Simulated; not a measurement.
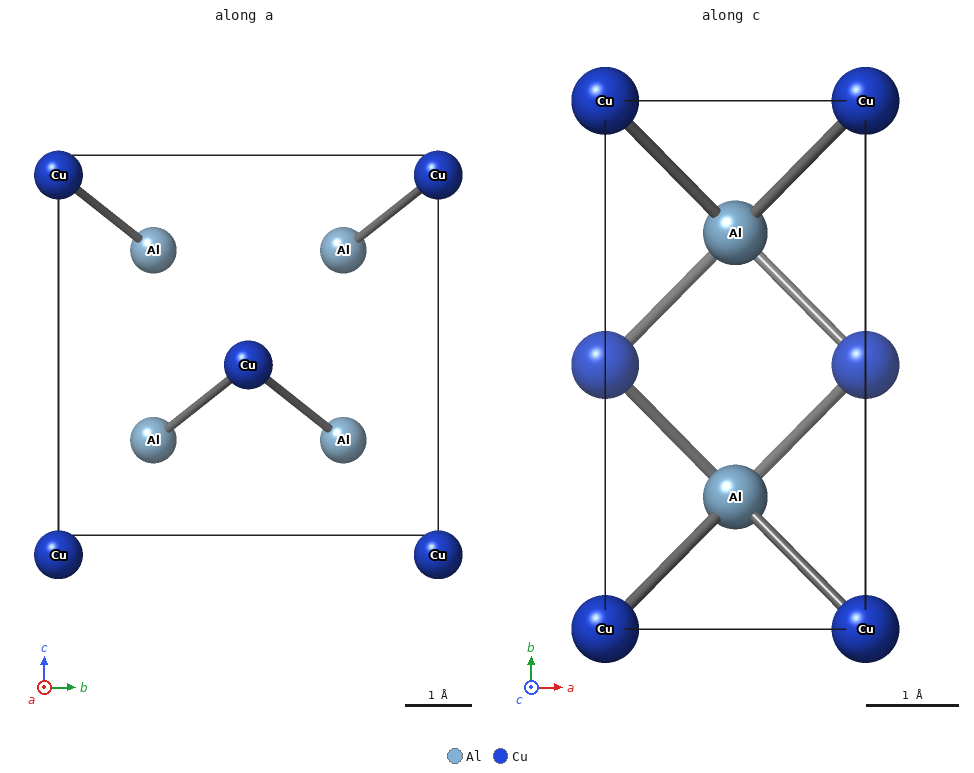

The structure above is drawn in ball-and-stick style and viewed along the a axis and along the c axis. Lines trace the edges of the conventional unit cell.

Al$_{2}$Cu, space group Amm2 (No. 38), a = 2.85 Å, b = 5.78 Å, c = 5.78 Å, α = 90.00°, β = 90.00°, γ = 90.00°.

Results below were computed with DFT PBEsol, scalar-relativistic, plane waves, PAW; the settings were plane-wave cutoff 420 eV, k-points about 0.14 Å⁻¹ apart, Gaussian smearing of 0.15 eV, no spin polarisation.

Question: What is the electronic character?

Answer: No gap: in this calculation bands cross the Fermi level.

Question: What is the pressure at this volume?

Answer: The computed pressure is 3.2 GPa (compressed: it would expand). The stress isn't hydrostatic: its largest component is 3.8 GPa in size.

Its origin is a structure listed in the Materials Project. The cell was then strained or its atoms displaced on purpose. It was run through an electronic-structure code as a DFT input.

At this level of theory the run's own cell isn't at rest (forces up to 2.0 eV/Å), so its distances can differ from those at equilibrium, the more so the softer the solid.

Run time: the PBEsol single point behind this (3 atoms in its input) took 17 s of wall time on 2 threads of Arm Neoverse V1, with a peak memory of 0.57 GiB. Launch command: `dft run input.yaml --threads 2 --pin off --max-ram 5120MiB --backend cpu --events-out ev --progress --plain --runs-dir out`. The host was shared, and the program was a development build.
